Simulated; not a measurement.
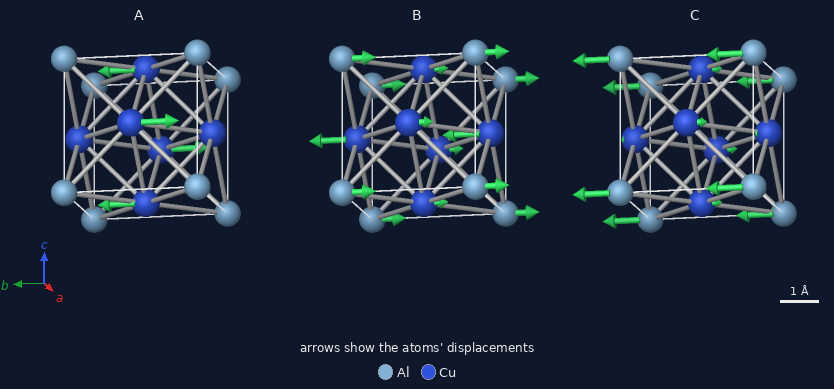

Three optical modes of a crystal of AlCu3 at the zone centre, in no order (one member of each degenerate set). The green arrows give the relative displacements of the atoms. The picture is a ball-and-stick view of the cell of the calculation, seen from a free direction.

All numbers below come from DFT r2SCAN, scalar-relativistic, plane waves, PAW. Set-up: plane-wave cutoff 500 eV; k-point mesh 14 × 14 × 14; occupations gaussian; smearing width 0.15 eV; no spin polarisation.

Question: Rank the modes by frequency, softest first.

Answer: A (166 cm⁻¹), B (200 cm⁻¹), C (304 cm⁻¹). A, T₂u: The Al atoms stay at rest; all motion is along b; atoms of one kind move against one another, with no net shift of their sublattice. B, T₁u: All motion is along b; the kinetic energy is shared as Cu 88 %, Al 12 %. C, T₁u: All motion is along b; the kinetic energy is shared as Al 76 %, Cu 24 %. The crystal is metallic in this run.

Cost: the r2SCAN phonon run behind this needed 2.4 min (wall time) on 2 threads of virtual AMD Turin (Zen 5), with a peak memory of 1.6 GiB. The host was shared with other jobs. The program was a development build.
